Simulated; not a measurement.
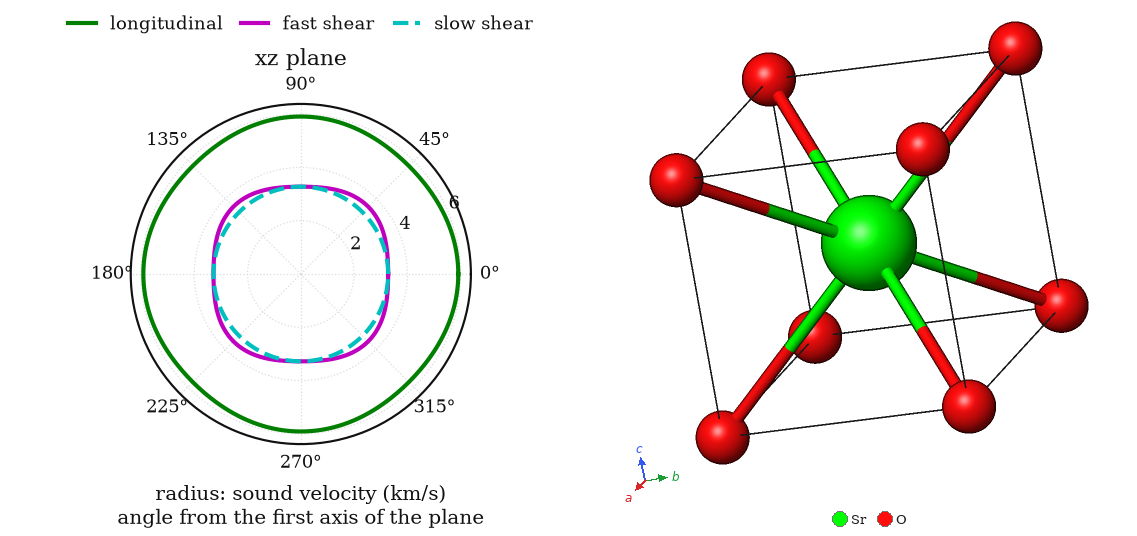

Sound velocities against the direction of travel in the xz plane, from the elastic constants and the density for SrO, space group Fm-3m (No. 225). The cell is drawn beside the plot.

Along x the longitudinal wave runs at 5.91 km/s and the transverse ones at 3.28 and 3.28 km/s, the same along y and z; along x + y they run at 5.74, 3.57 and 3.28 km/s (density 5.09 g/cm³). Over all directions E runs from 137 to 158 GPa, a ratio of 1.15. E is 158 GPa along x, y and z alike, and 137 GPa along the body diagonal x + y + z. The Hill averages are K = 91 GPa and G = 59 GPa; K/G = 1.55.

Method: plane-wave DFT, no spin polarisation; elastic constants in Voigt order on the axes of the given cell. Level: PBEsol.

- k mesh: 7×7×7
- occupations: fixed
- potentials: built-in PAW
- wave cutoff: 420 eV
- density cutoff: 1680 eV
- program settings: xc grid level 2, xc grid task forces

The given structure:
```
CELL_PARAMETERS angstrom
0.00000 2.56630 2.56630
2.56630 0.00000 2.56630
2.56630 2.56630 0.00000
ATOMIC_POSITIONS crystal
Sr 0.50000 0.50000 0.50000
O 0.00000 0.00000 0.00000
```

Input of the run:
```
crystal:
  lattice:
    - [0.0, 2.5663, 2.5663]
    - [2.5663, 0.0, 2.5663]
    - [2.5663, 2.5663, 0.0]
  atoms:
    - { symbol: Sr, position: [0.5, 0.5, 0.5] }
    - { symbol: O, position: [0.0, 0.0, 0.0] }
hamiltonian:
  xc: pbesol
  pseudopotentials: { kind: paw }
kpoints:
  mp_grid: { grid: [7, 7, 7] }
scf:
  occupations: { method: fixed }
output:
  forces: true
  stress: true
elastic:
  mode: relaxed_ion
  stencil: two_point
```

Command:
```bash
dft run input.yaml --threads 2 --pin off --max-ram 5632MiB --backend cpu --events-out ev --progress --plain --runs-dir out
```

Run time: the PBEsol elastic-constant run behind this (2 atoms in its input) took 3.1 s on 2 threads of Arm Neoverse V2, with a peak memory of 0.29 GiB. The host was shared, and the program was a development build.
